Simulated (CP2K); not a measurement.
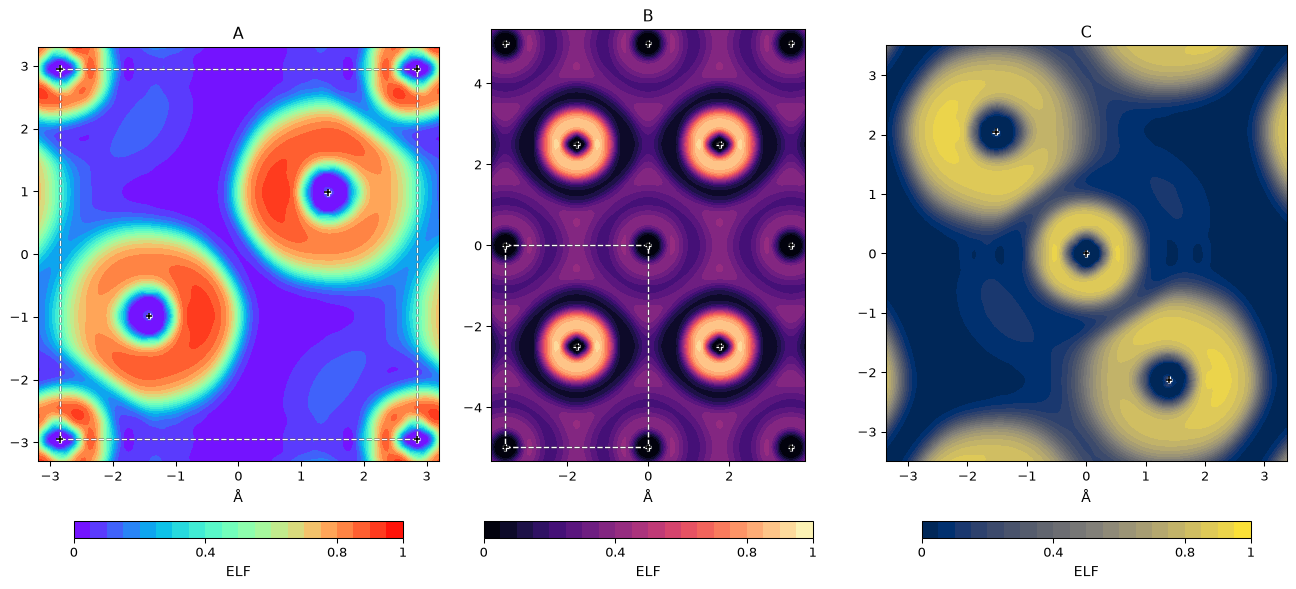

The ELF of 3 systems, each on a plane through atoms (crosses mark nuclei in the plane).

Method: Kohn-Sham DFT of a periodic cell, PBE, GTH-PBE with UZH-TZVP basis (CP2K).

System 1: HfS₂, the (110) plane of the conventional cell. Space group P1; a structure from a database of computed crystals, not necessarily the ambient phase; changed on purpose from its base cell (atoms moved at random by about 0.05 A); not relaxed (largest force 1.0 eV/Å).

```xyz
3
Lattice="1.8198 -3.1520 0.0000 1.8198 3.1520 0.0000 0.0000 0.0000 6.0556" Properties=species:S:1:pos:R:3 pbc="T T T"
Hf    1.8638    3.0708    0.0450
S     1.8430   -1.1076    1.4418
S     1.7877    1.0224    4.5767
```

System 2: ScCd, the (011̄) plane of the conventional cell. Space group Pm-3m; a cell that goes back to a database of computed crystals (as listed there, or changed since), not necessarily the ambient phase.

System 3: TiS₂, the (110) plane of the conventional cell. Space group P-3m1.

Match each panel to its system.

Answer. Panel A is system 3, TiS₂: the plane holds Ti and S. Ti–S (2.43 Å): the ELF peaks at about 0.85 in the valence shell of S, 0.8 Å from its nucleus, and is about 0.50 at the midpoint. Panel B is system 2, ScCd: the plane holds Cd and Sc. Sc–Cd (3.05 Å): the ELF is about 0.30 at the midpoint: no localised pair shows between them. Panel C is system 1, HfS₂: the plane holds Hf and S. Hf–S (2.54 Å): the ELF peaks at about 0.85 in the valence shell of S, 0.8 Å from its nucleus, and is about 0.40 at the midpoint.

Time and hardware: 3 timed runs behind this (PBE single point; inputs of 2 to 3 atoms) needed 38 to 63 s of wall time each, on one thread of Arm Neoverse V1 or Arm Neoverse V2. Launch command of the longest: `OMP_NUM_THREADS=1 cp2k.psmp -i sccd_scf.inp -o sccd_scf.out`. The hosts were shared, so the times are rough.
